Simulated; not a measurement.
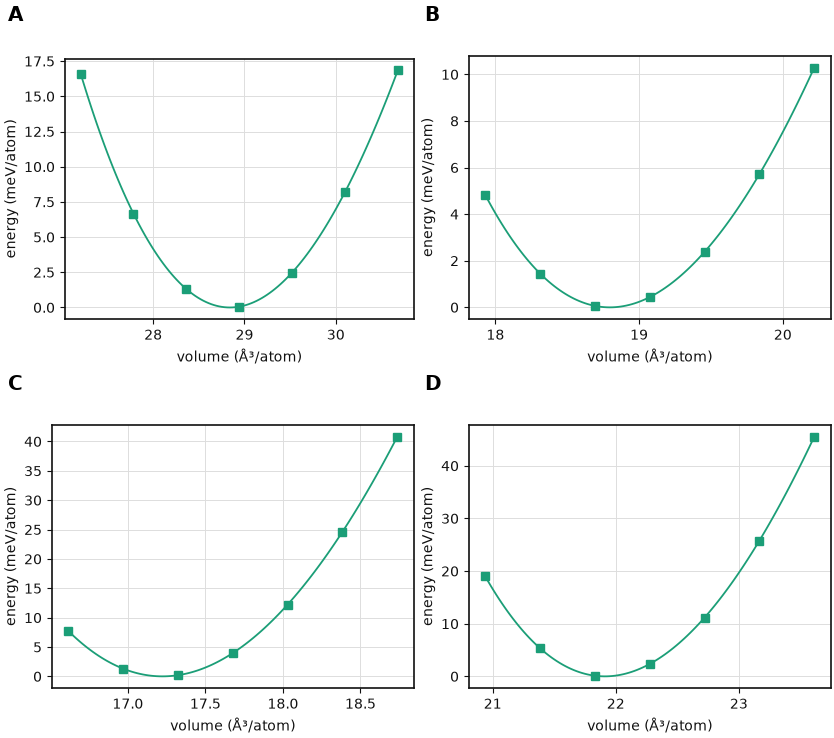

Each panel shows the energy against volume for one of these solids: CdSe, F-43m (No. 216); KF, Fm-3m (No. 225); TePt, P6_3/mmc (No. 194); Ti, Im-3m (No. 229).

Calculation: all-electron LAPW DFT, no spin polarisation; energies at scaled volumes of the given cell, shape and fractions fixed, counted from the fit's minimum, third-order Birch-Murnaghan fit. Level: r2SCAN.

Which panel belongs to which solid?

A is CdSe (energy from 0.06 meV/atom to 16.84 meV/atom, V0 28.84 Å³/atom, B0 51.6 GPa); B is KF (energy from 0.07 meV/atom to 10.28 meV/atom, V0 18.8 Å³/atom, B0 35.3 GPa); C is Ti (energy from 0.19 meV/atom to 40.79 meV/atom, V0 17.22 Å³/atom, B0 110 GPa); D is TePt (energy from 0.12 meV/atom to 45.50 meV/atom, V0 21.91 Å³/atom, B0 129 GPa).

For TePt, limits of the calculation: spin-orbit coupling left out, heavy elements; the atomic fractions, and in a volume scan the shape, are frozen while scaling, which makes layered, chain and framework solids too stiff.

Cost: 4 timed runs behind this (r2SCAN equation of state) took 15 s to 2.7 min of wall time each, on 1 to 2 threads of various AMD EPYC and Intel Xeon processors. The hosts were shared, so the times are rough. The program was a development build.
